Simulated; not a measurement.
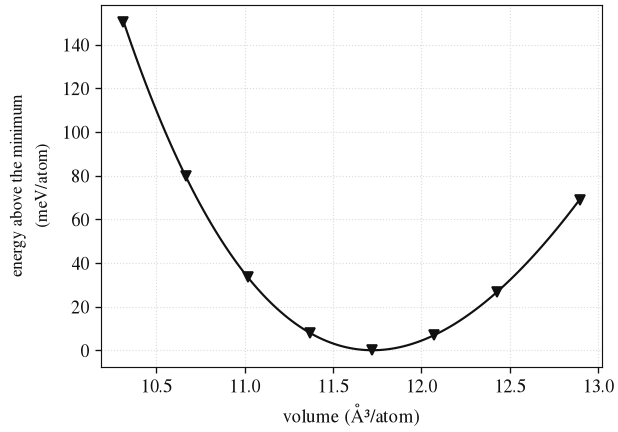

The figure shows the energy above the minimum against volume.

How it was computed, with an electronic-structure code: third-order Birch-Murnaghan fit to density functional energies at scaled volumes of the given relaxed cell, shape and atoms relaxed at each volume (as far as symmetry leaves them free); energies count from the fitted minimum; plane waves with PAW datasets, Γ-centred k mesh. Level: PBE, no spin polarisation.

Question: For which of these solids was it computed?
A. KTaO₃, Pm-3m (No. 221)
B. AlBW, Cmcm (No. 63)
C. AlAs, P6_3mc (No. 186)

Answer: B, AlBW: energy above the minimum from −0.1 meV/atom to 150.5 meV/atom, V0 11.72 Å³/atom, B0 225 GPa. The others give: AlAs, energy above the minimum from 0.0 meV/atom to 89.0 meV/atom, V0 23.49 Å³/atom, B0 67 GPa; KTaO₃, energy above the minimum from 0.0 meV/atom to 139.0 meV/atom, V0 13.04 Å³/atom, B0 188 GPa.

For AlAs, limits of the calculation: odd k mesh can miss points on the zone edge.

Cost: 24 of the runs behind this (inputs of 4 to 6 atoms) took 3.1 s to 3.9 min of wall time each (median 16 s), on one thread of Arm Neoverse V1 or Arm Neoverse V2. The hosts were shared, and the program was a development build.
